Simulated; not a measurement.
**A point defect in Al3GaN4: densities and their changes**

Supercell: a = 8.02 Å, b = 8.03 Å, c = 11.86 Å, α = 70.83°, β = 70.87°, γ = 84.78°.

Computed with an electronic-structure code, DFT PBE, scalar-relativistic, plane waves, PAW.

Core electrons are frozen (PAW), so the maps are meaningful between the atoms, not at the nuclei.

## 1. The defect

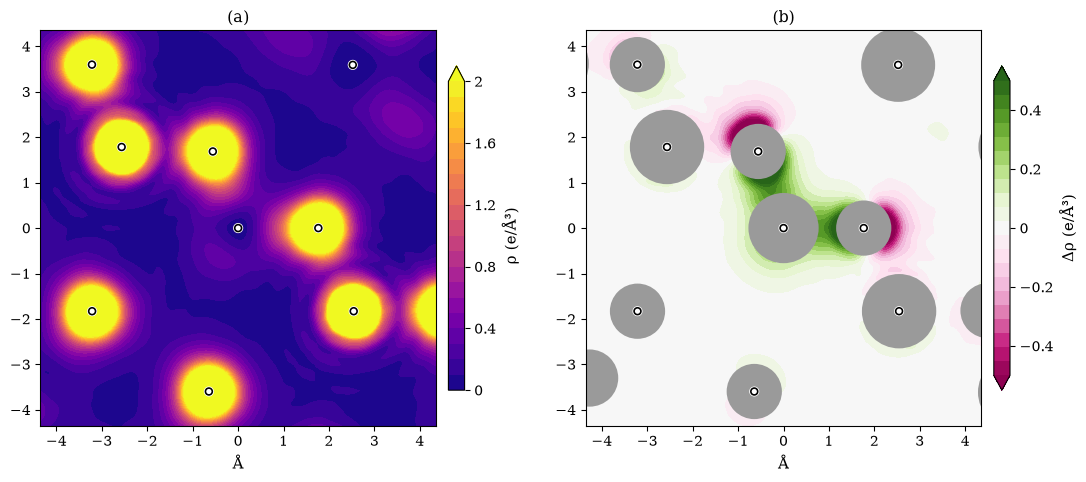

A point defect in Al3GaN4, in a 64-site supercell (relaxed): (a) valence pseudo-density and (b) its difference from the perfect crystal, on a plane through the defect site (centre) and two of its neighbours; periodic copies of the defect may show near the edges. Circles mark nuclei; grey discs cover the cores in (b).

Host space group Pm; k mesh 2×2×1, Gaussian smearing of 0.05 eV; spin-polarised. The host cell comes from a database of computed structures, not from a measurement. Periodic copies of the defect are only 8.0 Å apart, so its states may overlap. The defect started at one place with small seeded moments; other sites and spin states weren't tried.

Which defect is it: Si on an aluminium site, a nitrogen vacancy or interstitial H?

Si on an aluminium site: the site holds an atom whose density differs from that of its host twins. Counted by group (filled d shells left out), the cell holds 1 valence electron more than the perfect one, and no moment. The electron count is odd, yet no moment remains: both spins share partly filled bands (by smearing, or filled at some k-points only), which isn't shown to be the ground state.

## 2. States near the Fermi level

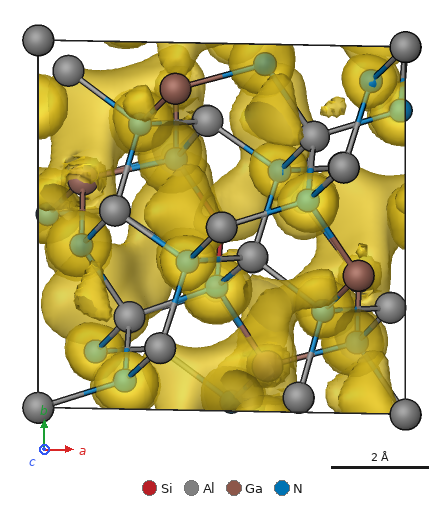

Si on an aluminium site in Al3GaN4 (64-site supercell, relaxed). Density of the Kohn–Sham states between −0.25 and +0.25 eV from the Fermi level, scaled to one electron: yellow surface at 0.003 1/Å³, in the supercell (defect at the centre) seen along the c axis.

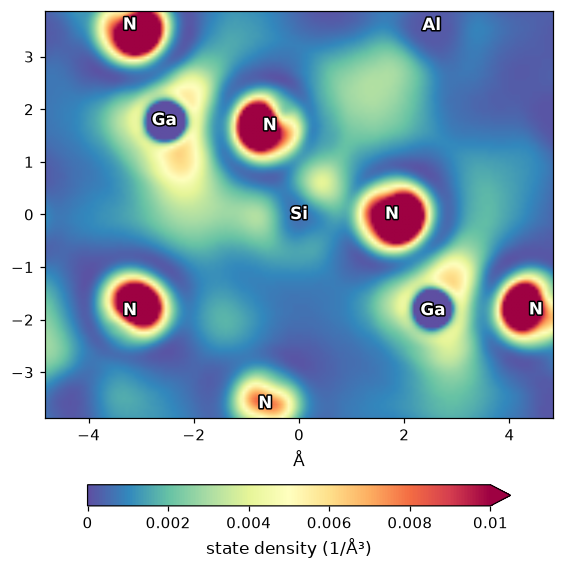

Also shown: a map on a plane through the defect site (centre) and two of its neighbours; periodic copies of the defect may show near the edges.

Is this a localised defect state, and where does it sit?

The summed density of these states is spread over much of the cell: about 15 % lies on the five atoms within 1.8 Å of the site, out of 64.
Shares are sums over atomic cells sized by the Bader volumes.
Projected on a minimal set of atomic orbitals, a measure other than the cells, its character is N 2s (30 %), Al 3p (25 %) and N 2p (15 %).
The window holds 3.5 one-electron states a cell.
The perfect supercell's gap on this k mesh is 3.6 eV (semilocal functionals narrow gaps, and a coarse mesh can miss the band edges).
The defect cell has no gap at its Fermi level, and these states belong to a host band.

## 3. Changing the charge

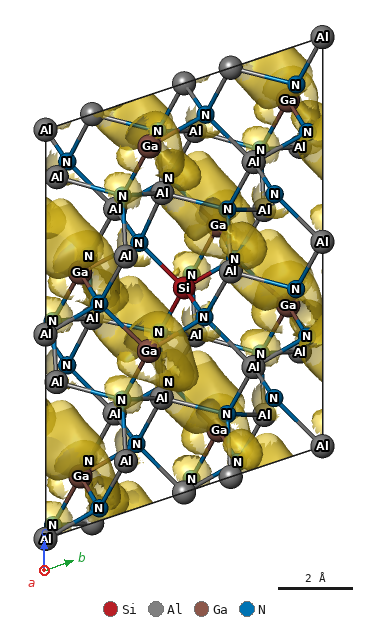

Si on an aluminium site in Al3GaN4 (64-site supercell, charge +1 at the neutral defect's positions). Change of density from the neutral defect, for each electron removed, positive where density is lost: yellow surfaces at +0.003, none at −0.003 1/Å³, in the supercell (defect at the centre) seen along the a axis (the regions close to the nuclei are left out). Cores are masked to 0.8 Å (Si), 0.8 Å (Al), 0.8 Å (Ga) and 0.6 Å (N).

Host space group Pm; k mesh 2×2×1, Gaussian smearing of 0.05 eV; spin-polarised; the charge is compensated by a uniform background, with no correction for the cell's size. The host cell comes from a database of computed structures, not from a measurement. Periodic copies of the defect are only 8.0 Å apart, so its states may overlap. The defect started at one place with small seeded moments; other sites and spin states weren't tried.

Where does the charge come from or go?

The map is the change of the whole density, so it holds the host's screening as well as the carrier: under 10 % of it stands above the even share that like atoms far from the site hold, and about 10 % lies on the five atoms within 1.8 Å of the site, out of 64. Shares are sums over atomic cells sized by the Bader volumes. Neither charge state keeps a moment in this calculation; in the one with an odd electron count both spins share partly filled bands, which isn't shown to be the ground state. The neutral cell has no gap at its Fermi level: its highest electrons sit in a partly filled band, so moments needn't be whole; PBE's narrow gaps, its spreading of carriers and the small cell can add to this.

Cost: 5 timed runs behind this (inputs of 64 atoms) took 5.5 s to 3.1 min of wall time each (median 56 s), on 8 threads of Intel Xeon Platinum 8175M (Skylake/Cascade Lake). Launch command: `dft run input.yaml --threads 8 --pin off --max-ram 16384MiB --backend cpu --events-out ev --progress --plain --runs-dir out`. The machines were shared with other jobs. The program was a development build.
